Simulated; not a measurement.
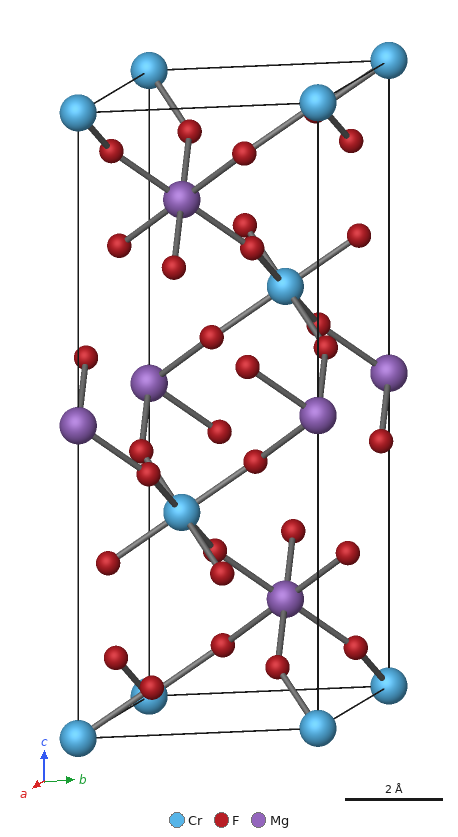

The image is a ball-and-stick drawing of a crystal, viewed slightly off an axis. Thin lines show the conventional unit cell, with boundary atoms drawn in all their periodic places. Cell: a = 5.08 Å, b = 5.08 Å, c = 13.12 Å, α = 90.00°, β = 90.00°, γ = 120.00°.

Where the cell comes from: a structure as deposited in the Crystallography Open Database, scaled to 99.5 % of the listed volume. No relaxation was applied. It was run through an electronic-structure code as a DFT input.

> Describe the crystal.

The stoichiometry is MgCrF$_{6}$. The structure has R-3 (No. 148) symmetry and a rhombohedral (trigonal R) lattice. The cell comprises 3 formula units: 3 Mg, 3 Cr, 18 F. Cr is coordinated by six F in an octahedral arrangement at about 1.8 Å. F bonds to one Cr and one Mg in a bent arrangement (about 1.8 Å to Cr, 2.0 Å to Mg). Mg is surrounded by six F in an octahedral arrangement at about 2.0 Å. The bonds build a three-dimensional framework.

Run with DFT, PAW plane waves, PBE+U and these settings: E_cut = 420 eV, k-points about 0.38 Å⁻¹ apart, Gaussian smearing of 0.11 eV, U_eff = 3.15 eV on Cr d, collinear spins.

> Which atoms carry magnetic moments in this run, and how do they order?

The state reached is ferromagnetic. Sizes: Cr 1.7 μB; net moment 4.0 μB in the run's cell of 16 atoms.

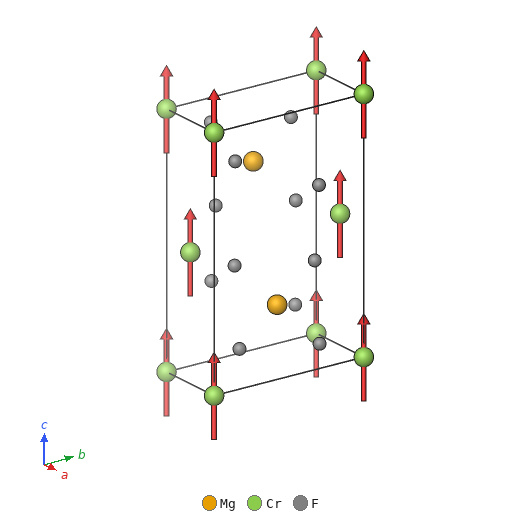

Site moments above 0.25 μB as arrows, small induced ones on non-metal atoms left out (red along the largest or up, blue against, purple across). The run's cell of 16 atoms is drawn in a reduced setting, so axes and origin can differ from the first picture.

> What does the calculation say: metal or gapped?

A semiconductor at this level, with a gap of 1.09 eV on the k-mesh.

> List the Bader charges.

Mg +1.78 e; Cr +2.31 e; F -0.68 e.

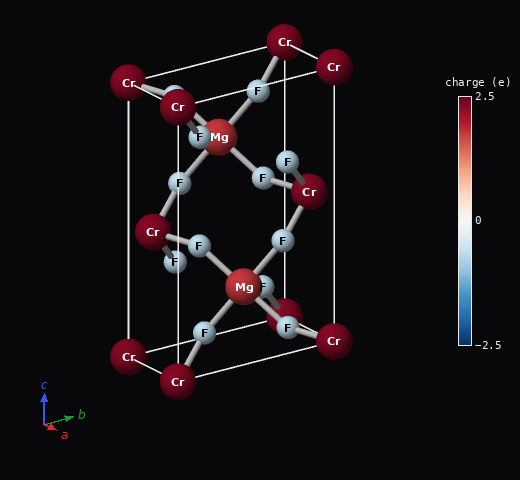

The atoms coloured by those charges. The run's cell of 16 atoms is drawn in a reduced setting, so axes and origin can differ from the first picture.

> Is the structure relaxed at this level of theory?

No. The largest force is 0.52 eV/Å, on F. The pressure is 3.1 GPa, so the cell would expand.

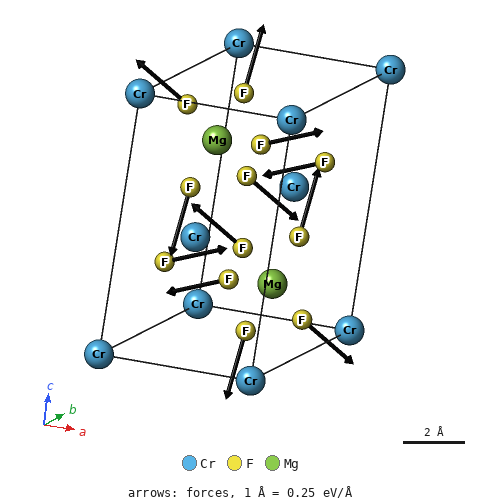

The forces as arrows. The run's cell of 16 atoms is drawn in a reduced setting, so axes and origin can differ from the first picture.

The run behind this (16 atoms in its input) took 1.7 min of wall time on 2 threads (processor not recorded). The program was a development build.
